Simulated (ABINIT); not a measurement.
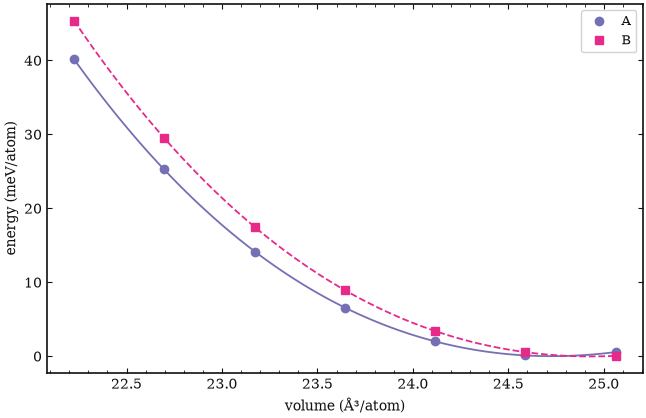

The figure compares two calculations of the energy against volume, each curve from its own zero. The first is for AgBr, space group Fm-3m (No. 225).

The cell holds 2 atoms.

How it was computed, with ABINIT 10.8.3: plane-wave DFT, no spin polarisation; energies at scaled volumes of the given cell, shape and fractions fixed, counted from the fit's minimum, third-order Birch-Murnaghan fit. Level: PBE.

- k mesh: 8×8×8
- occupations: Fermi–Dirac
- smearing width: 0.05 eV
- potentials: JTH PAW PBE v2.0
- wave cutoff: 462.6 eV
- program settings: ecut fine grid 925.187 eV

In the second, the level changes from PBE to PW91. The second calculation uses k mesh 8×8×8.

Question: Which of A and B is the second calculation, and what did the change do?

Answer: A. The equilibrium volume falls from 24.93 to 24.73 Å³/atom (−0.8 %) and the bulk modulus rises from 38.4 to 40.2 GPa (+4.7 %).

For both, limits of the calculation: pressures at fixed basis lie under the slope of the energies.

V0 and the bulk modulus come from third-order Birch–Murnaghan fits.

Wall time of the runs with 2 atoms in the input: PBE equation of state, 85 s; PW91 equation of state, 1.8 min. They ran on one thread of Arm Neoverse V1. Launch command: `abinit run.abi > log 2>&1`. This isn't a like-for-like benchmark. The hosts were shared with other jobs, which can slow a run.
